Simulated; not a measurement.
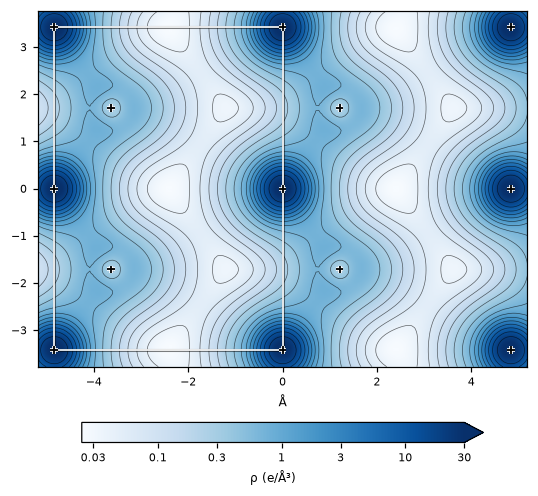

The valence electron density on a plane through atoms (crosses mark nuclei in the plane).

All numbers below come from Kohn-Sham DFT of a periodic cell, exchange-only PBE, built-in PAW.

Candidates:
A. HgS, a = 5.85 Å, b = 5.85 Å, c = 5.85 Å, α = 90.00°, β = 90.00°, γ = 90.00°. Space group F-43m; computed pressure about 14 GPa in this cell.
B. BAs, a = 4.84 Å, b = 4.84 Å, c = 4.84 Å, α = 90.00°, β = 90.00°, γ = 90.00°. Space group F-43m; computed pressure about 11 GPa in this cell.

### Which candidate gave the map?

Candidate B: BAs on the (101) plane of the conventional cell, which holds As and B. B–As (2.10 Å): ρ at the midpoint is about 0.77 e/Å³.

Of two timed runs behind this, the shorter took 1.1 s of wall time and the longer 1.9 s, on 2 threads of AMD EPYC 7B13 (Zen 3) or Intel Xeon Platinum 8581C (Emerald Rapids). Shared hosts; development build.
